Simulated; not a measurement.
System: a slab cut from MoSe₂ (slab content Mo₃Se₄), space group R3m (No. 160).

The given structure:
```xyz
3
Lattice="1.6360 0.9446 6.5652 -1.6360 0.9446 6.5652 0.0000 -1.8891 6.5652" Properties=species:S:1:pos:R:3 pbc="T T T"
Mo    0.0000    0.0000   13.1337
Se    0.0000    0.0000    4.9050
Se    0.0000    0.0000    8.2308
```

Input of one of the runs behind the figure:
```
crystal:
  lattice:
    - [3.272059084, 0.0, 0.0]
    - [-1.636029542, 2.8336862894, 0.0]
    - [0.0, 0.0, 28.1304802915]
  atoms:
    - { symbol: Mo, position: [0.0, 0.0, 0.2666147155] }
    - { symbol: Se, position: [0.3333333333, 0.6666666667, 0.3257481494] }
    - { symbol: Se, position: [0.0, 0.0, 0.4409077747] }
    - { symbol: Mo, position: [0.6666666667, 0.3333333333, 0.5] }
    - { symbol: Se, position: [0.0, 0.0, 0.5591334339] }
    - { symbol: Se, position: [0.6666666667, 0.3333333333, 0.6742930592] }
    - { symbol: Mo, position: [0.3333333333, 0.6666666667, 0.7333852845] }
basis:
  ecutwfc: 420
kpoints:
  mp_grid: { grid: [9, 9, 1] }
hamiltonian:
  xc: pbesol
scf:
  occupations: { method: gaussian, width: 0.05 }
output:
  forces: true
  eigenvalues: true
  write_density: true
  write_potential: true
  elf: true
  volumetric_format: npy
relax:
  adjacent_minimum: "off"
  f_tol: 0.02
  max_steps: 60
efield:
  axis: 3
  dipole_correction: true
  ramp_width: 0.04
```

Command:
```bash
dft run input.yaml --threads 1 --pin off --max-ram 2560MiB --backend cpu --events-out ev --progress --plain --runs-dir out
```

How it was computed, with an electronic-structure code: spacing and rumpling of the atomic planes of a slab cut from the relaxed bulk cell along the Miller plane (conventional indices), bottom to top, after all atoms relax, plane waves with PAW datasets, Γ-centred k mesh. Level: PBEsol, no spin polarisation.

| setting | value |
| --- | --- |
| space group in which the indices count | 160 |
| Miller index h | 0 |
| Miller index k | 0 |
| Miller index l | 1 |
| top plane | Mo |
| bottom plane | Mo |
| planes | 7 |
| surface cell | (1, 1) |
| slab thickness as cut | 13.13 Å |
| vacuum | 15 Å |
| surface area | 9.272 Å² |
| surface a | 3.272 Å |
| surface b | 3.272 Å |
| surface angle | 120 ° |
| slab atoms | 7 |
| wave cutoff | 420 eV |
| k mesh | 9×9×1 |
| occupations | Gaussian |
| smearing width | 0.05 eV |
| boundary | dipole corrected |

Describe the result: the spacing change of each pair of planes. The cases: 1–2; 2–3; 3–4; 4–5; 5–6; 6–7.

The least value, −0.156 Å, is that of 5–6, and the largest, 0.000 Å, that of 3–4. In rising order: 5–6 (−0.156), 6–7 (−0.079), 1–2 (−0.078), 2–3 (−0.030), 4–5 (−0.001), 3–4 (0.000), in Å. The spacing to next, in Å, is 1.585 for 1–2, 3.210 for 2–3, 1.662 for 3–4, 1.663 for 4–5, 3.084 for 5–6 and 1.583 for 6–7. The content of the two planes is Mo and Se for 1–2, Se and Se for 2–3, Se and Mo for 3–4, Mo and Se for 4–5, Se and Se for 5–6 and Se and Mo for 6–7.

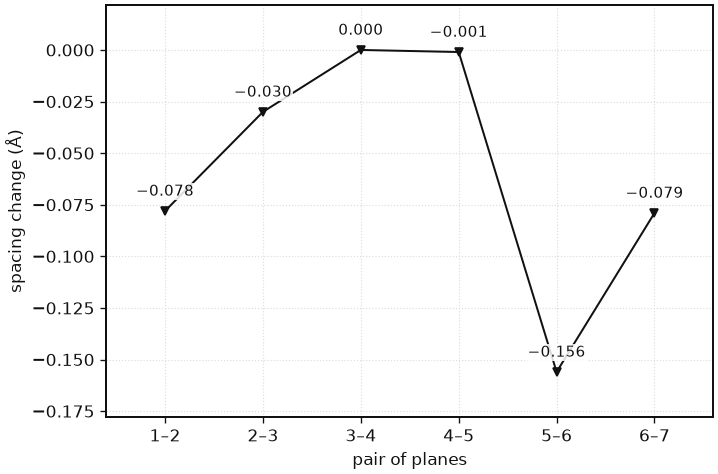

Keep in mind: polar or open-shell cut of an insulator, not reconstructed; xc potential rough in thin density.

Wall time of the runs: PBEsol single point (2 runs, 3 to 7 atoms), 18 to 36 s each; PBEsol cell relaxation (3 atoms), 2 min; PBEsol relaxation (7 atoms), 2.7 min. They ran on one thread of Intel Xeon Platinum 8259CL (Skylake/Cascade Lake). The times give a sense of scale, and aren't a controlled comparison. The hosts were shared, so the times are rough. The program was a development build.
